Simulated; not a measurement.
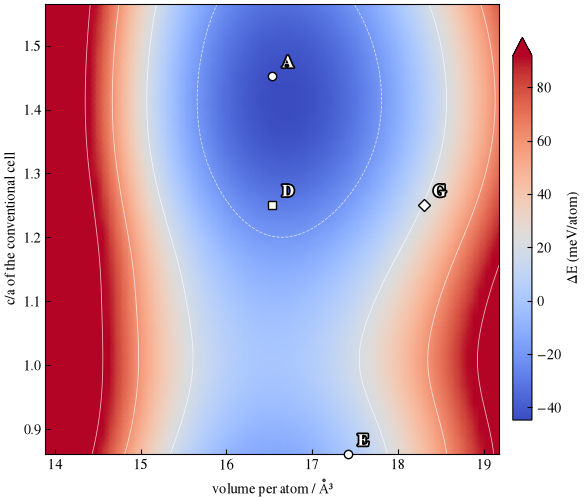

Ti (Im-3m, No. 229; 1 atom in the cell). The energy is mapped over volume and the cell's shape. The first coordinate is: volume per atom; the second: c/a of the conventional cell. Nothing is relaxed (symmetry fixes all fractional coordinates). Grid: 7 × 9 points. Points are written as (first, second). Energies: meV/atom, counted from the relaxed crystal. The calculation used DFT PBEsol, scalar-relativistic, plane waves, PAW. Settings: cutoff 520 eV, k-mesh 22×22×22, gaussian smearing 0.15 eV, no spin polarisation.

Drawn: a smooth colour map with a few white contour lines, one colour for all values above the top of the scale, lettered points. Between grid points the surface is interpolated.

### Is D the lowest point of the computed grid?

No. D lies 15 meV/atom above the lowest grid point, which is at (16.54 Å³, 1.453).

### What kind of point is each of A, G: minimum, saddle, maximum or slope?

A: minimum; G: on a slope. (In these two coordinates alone; a stationary point may lie a little off the grid point.)

### Rank the lettered points by energy, lowest first.

A (−43 meV/atom), D (−29 meV/atom), E (1.4 meV/atom), G (20 meV/atom).

PAW datasets: the set soft_1.

Cost: the run behind this took 19 min on one thread of Arm Neoverse N1. The command was `dft run input.yaml --threads 1 --pin off --max-ram 2048MiB --backend cpu --events-out ev --progress --plain --runs-dir out`. The host was shared with other jobs. The program was a development build.
